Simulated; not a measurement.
**Geometry relaxation of Ga18TeN17 (charge +1) (part 3 of 3)**

The same run, continued: Ga18TeN17 (defect cell, 36 atoms in the cell, total charge +1); DFT PBEsol, scalar-relativistic, plane waves, PAW, no spin polarisation; cutoff 420 eV, 2×2×2 k-mesh, Gaussian smearing of 0.02 eV. The structure derives from a Materials Project entry. It belongs to a series of runs on one base structure; here: Te_N, charge +1, atoms relaxed at the host's cell.

**Trajectory as extended XYZ, continued**
```
36
Lattice="-4.7742 2.7564 -5.1852 4.7742 2.7564 -5.1852 0.0000 -5.5128 -5.1852" Properties=species:S:1:pos:R:3:forces:R:3 step=2 energy=-80740.90204
Ga    0.0000   -1.8376   -3.1759    0.0000   0.0000  -0.2195
Ga   -1.5805    0.8914   -2.5694   -0.0190  -0.0117  -0.0325
Ga   -1.6206    0.9230   -7.7546   -0.0006   0.0223  -0.0325
Ga    1.6206    0.9230   -7.7546    0.0006   0.0223  -0.0325
Ga    1.5805    0.8914   -2.5694    0.0190  -0.0117  -0.0325
Ga   -3.2011   -1.8144   -7.7546   -0.0196  -0.0106  -0.0325
Ga    0.0000   -1.8376   -7.7555    0.0000   0.0000  -0.0212
Ga    0.0000    3.6752   -7.7792    0.0000   0.0000  -0.0048
Ga    3.2011   -1.8144   -7.7546    0.0196  -0.0106  -0.0325
Ga    2.8694    2.0185   -5.0049   -0.0595   0.0343   0.0706
Ga    1.5865   -0.9216  -10.3541    0.0491   0.0284  -0.0417
Ga   -2.8694    2.0185   -5.0049    0.0595   0.0343   0.0706
Ga    0.0000    1.8433   -5.1689    0.0000  -0.0567  -0.0417
Ga    0.0000   -3.7361   -5.2657    0.0000   0.0005   0.0347
Ga    0.0000    1.4757  -10.1901    0.0000  -0.0687   0.0706
Ga   -1.6441   -0.8883   -5.2657    0.0004  -0.0003   0.0347
Ga   -1.5865   -0.9216  -10.3541   -0.0491   0.0284  -0.0417
Ga    1.6441   -0.8883   -5.2657   -0.0004  -0.0003   0.0347
Te    0.0000    3.6752  -11.1284    0.0000   0.0000   0.0141
N     3.1419   -1.8035  -11.0162   -0.0919   0.0003   0.0427
N    -1.5415    0.9372   -5.8310    0.0462   0.0794   0.0427
N     1.5415    0.9372   -5.8310   -0.0462   0.0794   0.0427
N    -3.1419   -1.8035  -11.0162    0.0919   0.0003   0.0427
N     1.6004    0.8664  -11.0162   -0.0456  -0.0797   0.0427
N     0.0000   -1.8376   -5.7861    0.0000   0.0000  -0.0269
N     0.0000   -1.8376  -11.0001    0.0000   0.0000   0.0621
N    -1.6004    0.8664  -11.0162    0.0456  -0.0797   0.0427
N     3.1210    1.8733   -8.5281   -0.0015   0.0009   0.0032
N     1.6242   -0.8998  -13.5079    0.0120   0.0069  -0.0208
N    -3.1210    1.8733   -8.5281    0.0015   0.0009   0.0032
N     0.0000    1.7997   -8.3227    0.0000  -0.0138  -0.0208
N     0.0000   -3.6816   -8.3920    0.0000   0.0364  -0.0008
N     0.0000    1.7662  -13.7133    0.0000  -0.0018   0.0032
N    -1.5969   -0.9156   -8.3920    0.0315  -0.0182  -0.0008
N    -1.6242   -0.8998  -13.5079   -0.0120   0.0069  -0.0208
N     1.5969   -0.9156   -8.3920   -0.0315  -0.0182  -0.0008
36
Lattice="-4.7742 2.7564 -5.1852 4.7742 2.7564 -5.1852 0.0000 -5.5128 -5.1852" Properties=species:S:1:pos:R:3:forces:R:3 step=3 energy=-80740.90609
Ga    0.0000   -1.8376   -3.1899    0.0000   0.0000  -0.0861
Ga   -1.5811    0.8904   -2.5694   -0.0025  -0.0047  -0.0133
Ga   -1.6211    0.9241   -7.7546   -0.0028   0.0045  -0.0133
Ga    1.6211    0.9241   -7.7546    0.0028   0.0045  -0.0133
Ga    1.5811    0.8904   -2.5694    0.0025  -0.0047  -0.0133
Ga   -3.2022   -1.8145   -7.7546   -0.0053   0.0001  -0.0133
Ga    0.0000   -1.8376   -7.7569    0.0000   0.0000  -0.0251
Ga    0.0000    3.6752   -7.7757    0.0000   0.0000  -0.0035
Ga    3.2022   -1.8145   -7.7546    0.0053   0.0001  -0.0133
Ga    2.8689    2.0188   -5.0020   -0.0048   0.0028   0.0330
Ga    1.5874   -0.9211  -10.3532    0.0220   0.0127  -0.0308
Ga   -2.8689    2.0188   -5.0020    0.0048   0.0028   0.0330
Ga    0.0000    1.8422   -5.1680    0.0000  -0.0254  -0.0308
Ga    0.0000   -3.7374   -5.2670    0.0000  -0.0257   0.0019
Ga    0.0000    1.4751  -10.1872    0.0000  -0.0055   0.0330
Ga   -1.6453   -0.8877   -5.2670   -0.0223   0.0128   0.0019
Ga   -1.5874   -0.9211  -10.3532   -0.0220   0.0127  -0.0308
Ga    1.6453   -0.8877   -5.2670    0.0223   0.0128   0.0019
Te    0.0000    3.6752  -11.1343    0.0000   0.0000   0.0079
N     3.1394   -1.8044  -11.0152   -0.0431   0.0066   0.0216
N    -1.5410    0.9397   -5.8300    0.0273   0.0341   0.0216
N     1.5410    0.9397   -5.8300   -0.0273   0.0341   0.0216
N    -3.1394   -1.8044  -11.0152    0.0431   0.0066   0.0216
N     1.5985    0.8647  -11.0152   -0.0159  -0.0407   0.0216
N     0.0000   -1.8376   -5.7883    0.0000   0.0000   0.0234
N     0.0000   -1.8376  -10.9951    0.0000   0.0000   0.0201
N    -1.5985    0.8647  -11.0152    0.0159  -0.0407   0.0216
N     3.1204    1.8736   -8.5302   -0.0031   0.0018   0.0049
N     1.6240   -0.9000  -13.5061    0.0034   0.0019  -0.0169
N    -3.1204    1.8736   -8.5302    0.0031   0.0018   0.0049
N     0.0000    1.8000   -8.3209    0.0000  -0.0039  -0.0169
N     0.0000   -3.6814   -8.3913    0.0000   0.0139   0.0130
N     0.0000    1.7655  -13.7154    0.0000  -0.0036   0.0049
N    -1.5968   -0.9157   -8.3913    0.0120  -0.0070   0.0130
N    -1.6240   -0.9000  -13.5061   -0.0034   0.0019  -0.0169
N     1.5968   -0.9157   -8.3913   -0.0120  -0.0070   0.0130
36
Lattice="-4.7742 2.7564 -5.1852 4.7742 2.7564 -5.1852 0.0000 -5.5128 -5.1852" Properties=species:S:1:pos:R:3:forces:R:3 step=4 energy=-80740.90771
Ga    0.0000   -1.8376   -3.2102    0.0000   0.0000  -0.0346
Ga   -1.5824    0.8901   -2.5696    0.0058  -0.0038   0.0067
Ga   -1.6207    0.9254   -7.7548   -0.0062  -0.0031   0.0067
Ga    1.6207    0.9254   -7.7548    0.0062  -0.0031   0.0067
Ga    1.5824    0.8901   -2.5696   -0.0058  -0.0038   0.0067
Ga   -3.2032   -1.8155   -7.7548   -0.0004   0.0069   0.0067
Ga    0.0000   -1.8376   -7.7524    0.0000   0.0000   0.0065
Ga    0.0000    3.6752   -7.7746    0.0000   0.0000   0.0171
Ga    3.2032   -1.8155   -7.7548    0.0004   0.0069   0.0067
Ga    2.8725    2.0167   -5.0004   -0.0006   0.0004  -0.0112
Ga    1.5871   -0.9213  -10.3519   -0.0064  -0.0037   0.0088
Ga   -2.8725    2.0167   -5.0004    0.0006   0.0004  -0.0112
Ga    0.0000    1.8425   -5.1667    0.0000   0.0074   0.0088
Ga    0.0000   -3.7451   -5.2687    0.0000   0.0160  -0.0046
Ga    0.0000    1.4793  -10.1856    0.0000  -0.0007  -0.0112
Ga   -1.6520   -0.8838   -5.2687    0.0138  -0.0080  -0.0046
Ga   -1.5871   -0.9213  -10.3519    0.0064  -0.0037   0.0088
Ga    1.6520   -0.8838   -5.2687   -0.0138  -0.0080  -0.0046
Te    0.0000    3.6752  -11.1476    0.0000   0.0000   0.0078
N     3.1352   -1.8059  -11.0138    0.0154   0.0098  -0.0081
N    -1.5402    0.9442   -5.8286    0.0008  -0.0182  -0.0081
N     1.5402    0.9442   -5.8286   -0.0008  -0.0182  -0.0081
N    -3.1352   -1.8059  -11.0138   -0.0154   0.0098  -0.0081
N     1.5950    0.8617  -11.0138    0.0161   0.0084  -0.0081
N     0.0000   -1.8376   -5.7778    0.0000   0.0000  -0.0200
N     0.0000   -1.8376  -10.9924    0.0000   0.0000  -0.0040
N    -1.5950    0.8617  -11.0138   -0.0161   0.0084  -0.0081
N     3.1184    1.8748   -8.5317   -0.0020   0.0012  -0.0011
N     1.6226   -0.9008  -13.5072    0.0048   0.0028   0.0206
N    -3.1184    1.8748   -8.5317    0.0020   0.0012  -0.0011
N     0.0000    1.8015   -8.3220    0.0000  -0.0056   0.0206
N     0.0000   -3.6804   -8.3873    0.0000  -0.0039  -0.0006
N     0.0000    1.7632  -13.7169    0.0000  -0.0023  -0.0011
N    -1.5959   -0.9162   -8.3873   -0.0034   0.0019  -0.0006
N    -1.6226   -0.9008  -13.5072   -0.0048   0.0028   0.0206
N     1.5959   -0.9162   -8.3873    0.0034   0.0019  -0.0006
36
Lattice="-4.7742 2.7564 -5.1852 4.7742 2.7564 -5.1852 0.0000 -5.5128 -5.1852" Properties=species:S:1:pos:R:3:forces:R:3 step=5 energy=-80740.90792
Ga    0.0000   -1.8376   -3.2129    0.0000   0.0000  -0.0041
Ga   -1.5819    0.8895   -2.5692   -0.0030   0.0020   0.0000
Ga   -1.6215    0.9252   -7.7544    0.0033   0.0016   0.0000
Ga    1.6215    0.9252   -7.7544   -0.0033   0.0016   0.0000
Ga    1.5819    0.8895   -2.5692    0.0030   0.0020   0.0000
Ga   -3.2034   -1.8147   -7.7544    0.0003  -0.0036   0.0000
Ga    0.0000   -1.8376   -7.7535    0.0000   0.0000  -0.0067
Ga    0.0000    3.6752   -7.7720    0.0000   0.0000  -0.0089
Ga    3.2034   -1.8147   -7.7544   -0.0003  -0.0036   0.0000
Ga    2.8729    2.0165   -5.0003    0.0050  -0.0029   0.0044
Ga    1.5874   -0.9211  -10.3514    0.0006   0.0004  -0.0004
Ga   -2.8729    2.0165   -5.0003   -0.0050  -0.0029   0.0044
Ga    0.0000    1.8422   -5.1662    0.0000  -0.0007  -0.0004
Ga    0.0000   -3.7436   -5.2696    0.0000  -0.0074   0.0019
Ga    0.0000    1.4797  -10.1855    0.0000   0.0058   0.0044
Ga   -1.6507   -0.8846   -5.2696   -0.0064   0.0037   0.0019
Ga   -1.5874   -0.9211  -10.3514   -0.0006   0.0004  -0.0004
Ga    1.6507   -0.8846   -5.2696    0.0064   0.0037   0.0019
Te    0.0000    3.6752  -11.1494    0.0000   0.0000   0.0176
N     3.1360   -1.8055  -11.0138   -0.0006   0.0003  -0.0003
N    -1.5402    0.9433   -5.8286    0.0006   0.0003  -0.0003
N     1.5402    0.9433   -5.8286   -0.0006   0.0003  -0.0003
N    -3.1360   -1.8055  -11.0138    0.0006   0.0003  -0.0003
N     1.5958    0.8622  -11.0138    0.0000  -0.0007  -0.0003
N     0.0000   -1.8376   -5.7803    0.0000   0.0000   0.0004
N     0.0000   -1.8376  -10.9909    0.0000   0.0000  -0.0006
N    -1.5958    0.8622  -11.0138    0.0000  -0.0007  -0.0003
N     3.1186    1.8747   -8.5323   -0.0021   0.0012  -0.0039
N     1.6230   -0.9005  -13.5056   -0.0004  -0.0002  -0.0011
N    -3.1186    1.8747   -8.5323    0.0021   0.0012  -0.0039
N     0.0000    1.8011   -8.3204    0.0000   0.0004  -0.0011
N     0.0000   -3.6809   -8.3874    0.0000   0.0016   0.0004
N     0.0000    1.7634  -13.7175    0.0000  -0.0025  -0.0039
N    -1.5963   -0.9159   -8.3874    0.0014  -0.0008   0.0004
N    -1.6230   -0.9005  -13.5056    0.0004  -0.0002  -0.0011
N     1.5963   -0.9159   -8.3874   -0.0014  -0.0008   0.0004
```

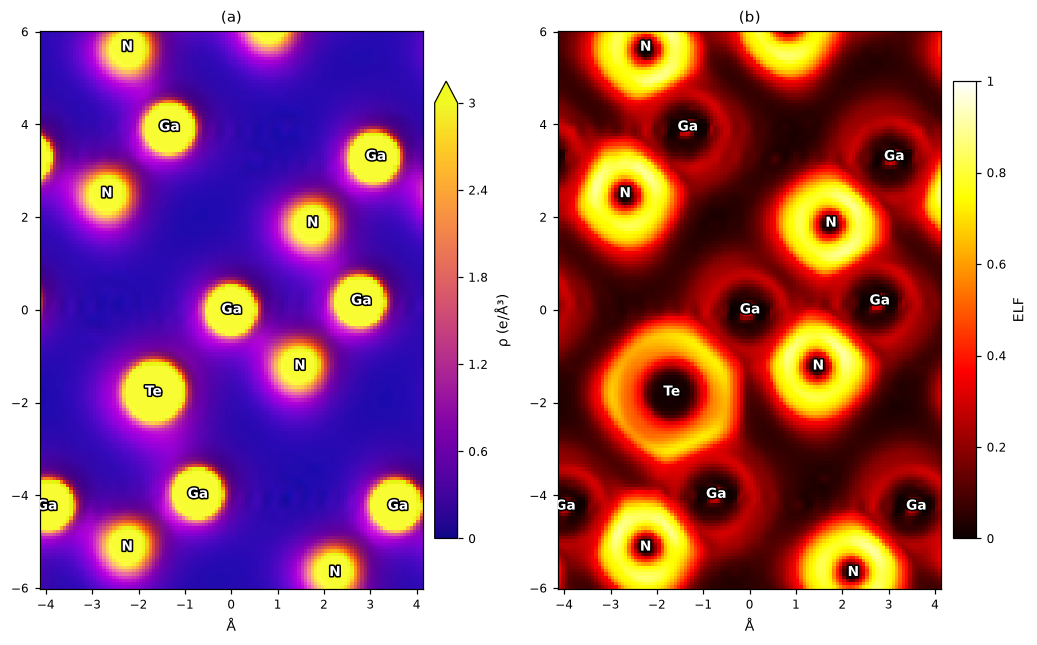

(a) valence pseudo-density; (b) ELF on the (11̄0) plane of the calculation cell. The section cuts through Ga, Te and N sites. Ga–N (1.89 Å): the density is about 0.84 e/Å³ at the midpoint; the ELF is about 0.50 at the midpoint. Ga–Te (2.40 Å): ρ is about 0.63 e/Å³ halfway; the ELF peaks at about 0.70 between the atoms. Ga–N (1.92 Å): the density is about 0.8 e/Å³ at the midpoint; the ELF is about 0.50 at the midpoint. Away from the nuclei the density in this plane falls to 0.008 e/Å³ at its lowest. In a PAW calculation such maps are meaningful between the atoms, not at the nuclei.

The PBEsol relaxation behind this (36 atoms in its input) took 18 s on 8 threads of AMD EPYC 9B14 (Zen 4), with a peak memory of 1.3 GiB. The command was `dft run input.yaml --threads 8 --pin off --max-ram 16384MiB --backend cpu --events-out ev --progress --plain --runs-dir out`. The machine was shared, so the time is rough. The program was a development build.
